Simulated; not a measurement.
The structure in question:

```yaml
crystal:
  lattice:
    - [3.47748, 0.00000, 0.00000]
    - [0.00000, 3.47748, 0.00000]
    - [0.00000, 0.00000, 5.14605]
  atoms:
    - { symbol: Zr, position: [0.00000, 0.00000, 0.00000] }
    - { symbol: O, position: [0.00000, 0.50000, 0.25000] }
    - { symbol: O, position: [0.50000, 0.00000, 0.25000] }
    - { symbol: Zr, position: [0.50000, 0.50000, 0.50000] }
    - { symbol: O, position: [0.50000, 0.00000, 0.75000] }
    - { symbol: O, position: [0.00000, 0.50000, 0.75000] }
```

Describe what this structure looks like.

Answer. The stoichiometry is ZrO₂. Space group: I4/mmm (No. 139). Lattice: body-centred tetragonal. The cell comprises 2 formula units: 2 Zr, 4 O. Around each Zr lie eight O in a cubic arrangement at 2.16 Å. O bonds to four Zr in a tetrahedral arrangement at 2.16 Å. Some metal-metal contacts may not be counted. The bonds build a three-dimensional framework.

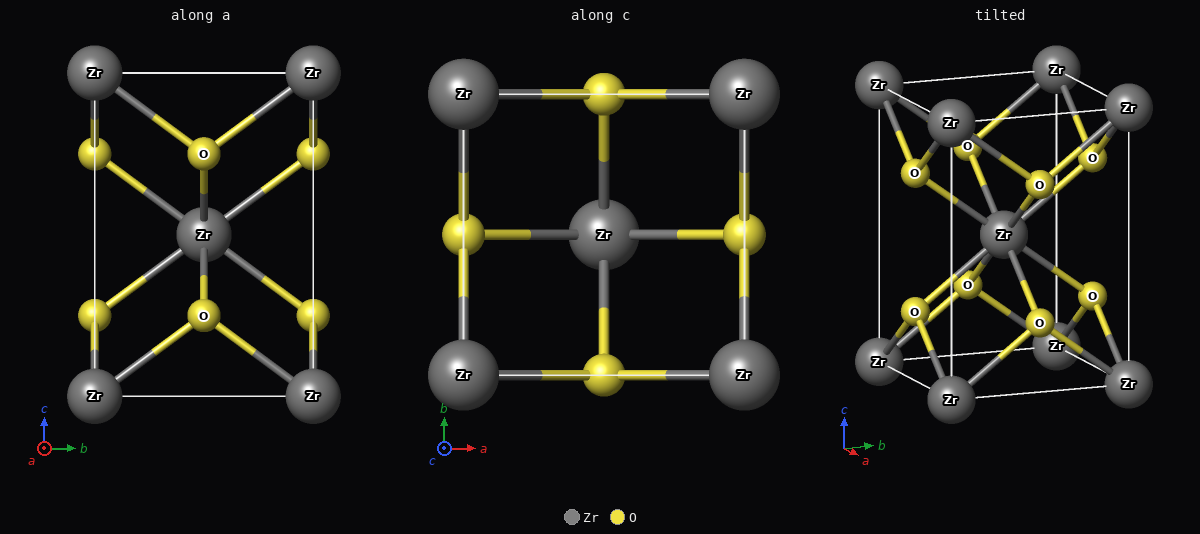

The image is a ball-and-stick drawing of a crystal, viewed along the a axis, along the c axis and slightly off an axis. The parallelepiped is the conventional unit cell. Colours: zirconium grey, oxygen yellow.

Its origin is a structure as deposited in the Crystallography Open Database. The cell was then strained or its atoms displaced on purpose. It was run through an electronic-structure code as a DFT input.

At this level of theory the cell isn't at rest (compressed, at 20 GPa), so its distances can differ from those at equilibrium, the more so the softer the solid.

Timing: the PBE single point behind this (3 atoms in its input) took 1.7 s (wall time) on one thread of Intel Xeon at 2.7 GHz, with a peak memory of 0.34 GiB. Command: `dft run input.yaml --threads 1 --pin off --max-ram 2560MiB --backend cpu --events-out ev --progress --plain --runs-dir out`. The host was shared, so the time is rough. The program was a development build.
